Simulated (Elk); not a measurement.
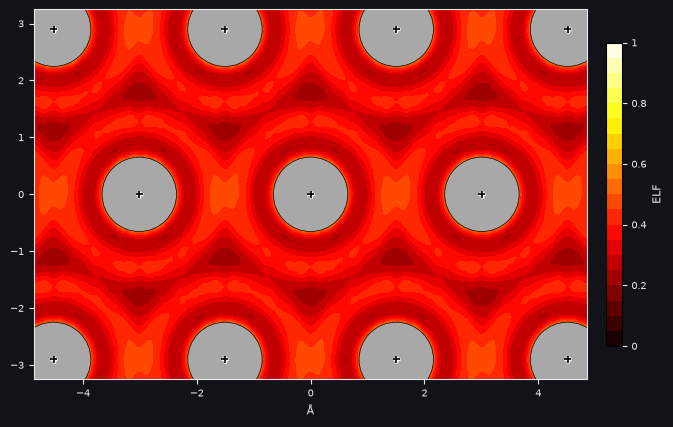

The electron localisation function on a plane through atoms (crosses mark nuclei in the plane; grey discs cover the cores).

All numbers below come from Elk, DFT, PBE, all-electron APW+lo, Dirac cores, scalar-relativistic bands.

Candidates:
A. Sb, a = 3.01 Å, b = 3.01 Å, c = 4.96 Å, α = 90.00°, β = 90.00°, γ = 90.00°. Space group I4/mmm.
B. Ti, a = 3.28 Å, b = 3.28 Å, c = 3.28 Å, α = 90.00°, β = 90.00°, γ = 90.00°. Space group Im-3m; computed without spin polarisation.
C. Nb, a = 3.32 Å, b = 3.32 Å, c = 3.32 Å, α = 90.00°, β = 90.00°, γ = 90.00°. Space group Im-3m; a structure from a database of computed crystals, not necessarily the ambient phase.

**Which candidate gave the map?**

Candidate A: Sb on the (011) plane of the conventional cell, which holds Sb. Sb–Sb (3.01 Å): the ELF is about 0.45 at the midpoint; no shared electron pair shows on this line. Sb–Sb (3.27 Å): the ELF is about 0.30 at the midpoint: no localised pair shows between them.

Cost: 3 timed runs behind this took 24 to 73 s of wall time each, on one thread of Arm Neoverse N1. Launch command: `OMP_NUM_THREADS=1 elk`. The hosts were shared with other jobs, which can slow a run.
